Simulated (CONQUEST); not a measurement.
**Nb: 7 runs along one coordinate**

System: Nb (Im-3m, 2 atoms in the cell).
Method: Kohn-Sham DFT of a periodic cell, PBE, PseudoDojo NC PBE, no spin polarisation (CONQUEST 1.3).

The 7 runs differ only in the geometry, by an even scaling of the cell at fixed fractional positions. The structure derives from an entry of the Crystallography Open Database.

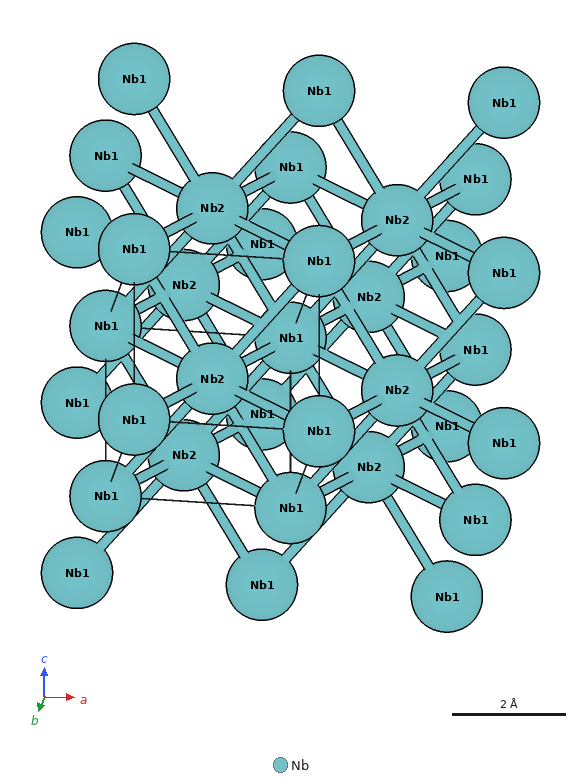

Figure 1. The structure of run 4 (ball-and-stick view of the cell of the calculation, repeated 2 × 2 × 2, seen at an oblique angle; atoms are numbered from 1 in the order of the input).

## Input of run 4
```
IO.Title Nb
IO.Coordinates coords.dat
IO.FractionalAtomicCoords T
IO.Iprint 2
IO.Iprint_init 1
General.NumberOfSpecies 1
General.PseudopotentialType hamann
AtomMove.TypeOfRun static
AtomMove.FullStress T
Grid.PointsAlongX 32
Grid.PointsAlongY 32
Grid.PointsAlongZ 32
DM.SolutionMethod diagon
Diag.MPMesh T
Diag.GammaCentred T
Diag.MPMeshX 8
Diag.MPMeshY 8
Diag.MPMeshZ 8
Diag.kT 0.00183747
minE.SCTolerance 1e-6
SC.MaxIters 100
IO.AtomChargeOutput T
%block ChemicalSpeciesLabel
1 92.910 Nb
%endblock
```

Command:
```bash
Conquest
```

Lattice vectors (Å) and fractional positions of run 4:
```
   3.327900    0.000000    0.000000
   0.000000    3.327900    0.000000
   0.000000    0.000000    3.327900
Nb  0.000000  0.000000  0.000000
Nb  0.500000  0.500000  0.500000
```

Run 5 has the same physical settings and fractional positions; its lattice vectors (Å) are:
```
   3.349940    0.000000    0.000000
   0.000000    3.349940    0.000000
   0.000000    0.000000    3.349940
```

## Results, with one run withheld

| run | volume per atom (Å³) | free energy per atom, from the lowest run given (meV) | pressure (GPa) |
| --- | --- | --- | --- |
| 1 | 17.322 | 26.86 | 9.82 |
| 2 | 17.691 | 9.27 | 5.59 |
| 3 | 18.060 | 0.00 | 2.29 |
| 4 | 18.428 | 0.39 | −1.85 |
| 5 | 18.797 | ? | ? |
| 6 | 19.165 | 21.21 | −8.13 |
| 7 | 19.534 | 42.22 | −10.21 |

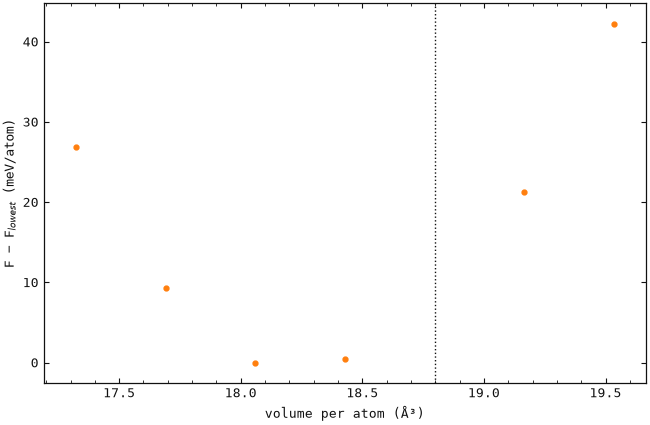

Figure 2. Free energy per atom of the runs given; the dotted line marks run 5.

Estimate the energy of run 5 from the others.

A cubic polynomial in V^(−2/3) (the Birch–Murnaghan form), fitted to the 6 runs given, misses them by at most 0.41 meV per atom. With x = V^(−2/3) − 0.14380 Å⁻², it reads F = −0.63172 − 841.63 x + 1.0552e+06 x² − 3.2666e+06 x³ (meV per atom). At run 5 it gives 7.21 meV per atom, and the run itself gives 7.65. The slope of the fit gives a pressure −dF/dV of −4.70 GPa there, and the run prints −4.27 GPa. The two needn't agree exactly: the fit is approximate, and the printed stress carries an error of its own. The fit has its minimum at 18.262 Å³ per atom, where V d²F/dV² gives 170 GPa: the bulk modulus at this level, since symmetry fixes the shape and the positions.

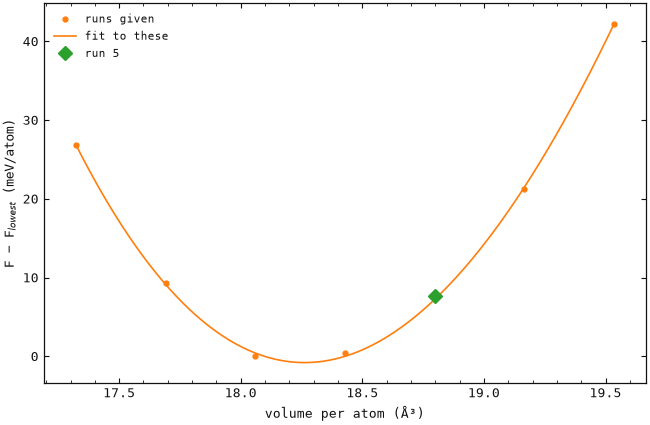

Figure 3. The fit and the withheld run.

## Some lines of the output (run 5)
```
[...]
          DFT Total Energy                 :      -124.514870809196850 Ha
          Free Energy (E-TS)               :      -124.548566139771822 Ha
          DFT Total Energy                 :      -124.545650652698114 Ha
          Free Energy (E-TS)               :      -124.547393821022098 Ha
          DFT Total Energy                 :      -124.546473440383707 Ha
          Free Energy (E-TS)               :      -124.547374644471788 Ha
          DFT Total Energy                 :      -124.546477115686656 Ha
          Free Energy (E-TS)               :      -124.547375061091302 Ha
          DFT Total Energy                 :      -124.546478495275863 Ha
          Free Energy (E-TS)               :      -124.547374831388368 Ha
          DFT Total Energy                 :      -124.546477947367833 Ha
      | Free Energy as E-TS      =      -124.547374831388368 Ha
      |* DFT total energy        =      -124.546477947367833 Ha
    force: Average pressure:     -4.27472034 GPa
```

Notes: With a small basis of atomic orbitals these values can differ much from converged plane-wave results.

Run times: 7 timed runs behind this (PBE equation of state) took 53 to 57 s of wall time each (median 55 s), on one thread of AMD EPYC 9R45 (Zen 5). The hosts were shared, so the times are rough.
